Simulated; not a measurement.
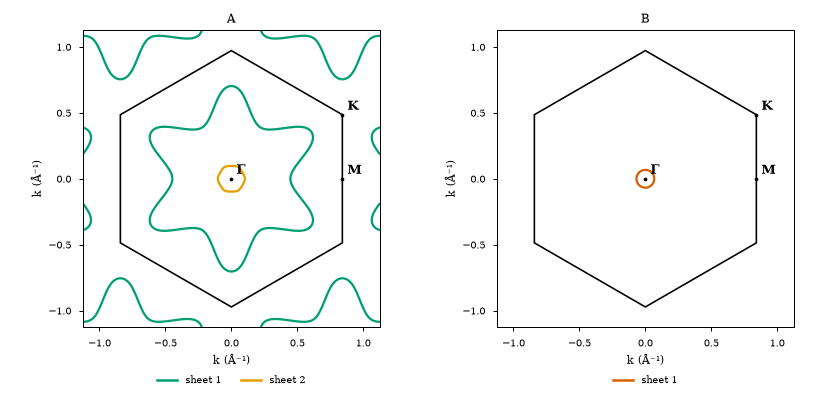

Constant-energy contours of one free-standing BiTeBr layer cut from the bulk crystal (space group of the slab cell P3m1) near its two band edges (0.30 eV into the valence band, 0.10 eV into the conduction band), in unknown order.

Computed with DFT PBE, scalar-relativistic, plane waves, PAW; levels and slopes on a dense k mesh at the converged density. No spin polarisation. k mesh for the levels: 54×54×1. The geometry was not relaxed. The cell comes from a database of computed structures, not from a measurement.

Masses come from a second pass at points close to the extrema; at the energies drawn a band may no longer be parabolic.

Question: Which panel shows the holes and which the electrons?

Answer: A shows the valence band (holes), B the conduction band (electrons).

Question: Describe the extrema and the gap.

Answer: Valence band (extrema up to 0.30 eV from the edge): six equivalent maxima on the K–Γ line, principal masses 0.95 and 1.04 mₑ. Band 19 forms the valence edge; band 18 begins 0.27 eV lower (at Γ). The surfaces also take in Γ, where this band lies 0.27 eV below its edge.
Conduction band (extrema up to 0.10 eV from the edge): one minimum at Γ, mass 0.16 mₑ in all directions. Band 20 forms the conduction edge.
The gap is indirect, 1.63 eV at this level of theory, which underestimates gaps and can reorder valleys that lie close.

Spin-orbit coupling, left out here, can change the gap, its kind, the place of the band edges and the masses, since the compound holds Bi, Te and Br.

The run (self-consistency and the dense mesh) took 4.1 min on 1 thread of Arm Neoverse V1 (shared host), peak memory 1.1 GiB.
